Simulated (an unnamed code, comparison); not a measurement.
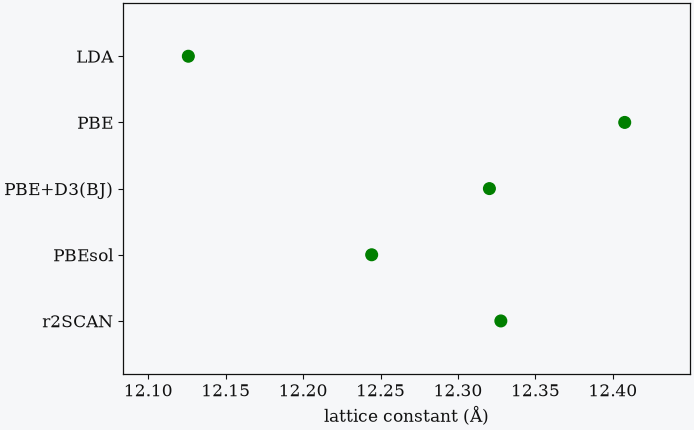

The plot gives the lattice constant a (Pnma, standard setting) of BaY₂ZnO₅, space group Pnma (No. 62) by several levels of theory; the measured value is left out.

Computed with the unnamed code: density functional and related methods for the ideal system with static nuclei, beside a published experiment.

The measurement: x-ray powder Rietveld refinement; solid-state synthesised powder.

Settings: LDA: 420 eV, k mesh 2×4×4, own relaxed cell; PBE: 420 eV, k mesh 2×4×4, own relaxed cell; PBE+D3(BJ): 420 eV, k mesh 2×4×4, own relaxed cell; PBEsol: 420 eV, k mesh 2×4×4, own relaxed cell; r2SCAN: 500 eV, k mesh 2×4×4, own relaxed cell.

Question: What does the experiment give, and which level comes nearest?

Answer: The measured value is 12.33678 ± 0.00012 Å. Nearest: r2SCAN. From nearest to farthest: r2SCAN 12.33 (−0.1 %); PBE+D3(BJ) 12.32 (−0.1 %); PBE 12.41 (+0.6 %); PBEsol 12.24 (−0.7 %); LDA 12.13 (−1.7 %) (values in Å). The measurement lies within the span of the levels: LDA falls short and PBE overshoots, the usual pattern of over- and underbinding.

Keep in mind: about the measurement and the calculation: same quantity; the paper's b in Pbnm is a in Pnma, measured presumably at room temperature against static nuclei.

Notes kept with the whole set of runs made for this paper; some concern runs or levels that aren't shown here:
- Cells, moduli and phonons were computed without spin-orbit coupling.

Wall time of the runs with 36 atoms in the input, where recorded: PBE single point, 20 s; PBE cell relaxation, 4 min; PBE+D3(BJ) cell relaxation, 4 min; PBEsol cell relaxation, 4.1 min; LDA cell relaxation, 4.7 min; r2SCAN cell relaxation, 6.1 min. They ran on 8 threads of Arm Neoverse V2. Each time covers all that its run computed. The hosts were shared with other jobs. The unnamed code was a development build.
